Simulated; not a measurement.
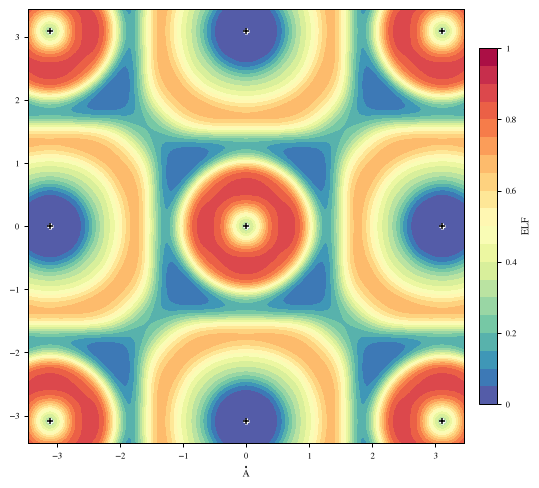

The electron localisation function on a plane through atoms (crosses mark nuclei in the plane).

Method: DFT r2SCAN, scalar-relativistic, plane waves, PAW.

Candidates:
A. KF, a = 5.61 Å, b = 5.61 Å, c = 5.61 Å, α = 90.00°, β = 90.00°, γ = 90.00°. Space group Fm-3m; changed on purpose from its base cell (strain +0.050 along x and y, +0.050 along z, atoms carried along); computed pressure about −4 GPa in this cell.
B. ZrH, a = 4.59 Å, b = 4.59 Å, c = 4.95 Å, α = 90.00°, β = 90.00°, γ = 90.00°. Space group C2; changed on purpose from its base cell (atom 3 (H) moved by (-0.300, +0.000) A along [1 1 0] and z); not relaxed (largest force 1.5 eV/Å); computed pressure about 2 GPa in this cell.
C. YSb, a = 4.30 Å, b = 4.44 Å, c = 6.22 Å, α = 90.00°, β = 90.00°, γ = 90.00°. Space group Immm; changed on purpose from its base cell (uniaxial strain along a, b, c and atoms relaxed: -2.0 %).

Which system is this?

Candidate C: YSb on the (11̄0) plane of the conventional cell, which holds Y and Sb. Y–Sb (3.09 Å): the ELF peaks at about 0.65 in the valence shell of Sb, 1.4 Å from its nucleus, and drops to about 0.20 between the two atoms.

Wall time of the runs: r2SCAN single point (2 runs, 2 to 4 atoms), 3.1 s to 1.8 min each; r2SCAN cell relaxation (4 atoms), 7.6 min. They ran on one thread of Arm Neoverse V1 or Arm Neoverse V2. The times give a sense of scale, and aren't a controlled comparison. The hosts were shared with other jobs. The program was a development build.
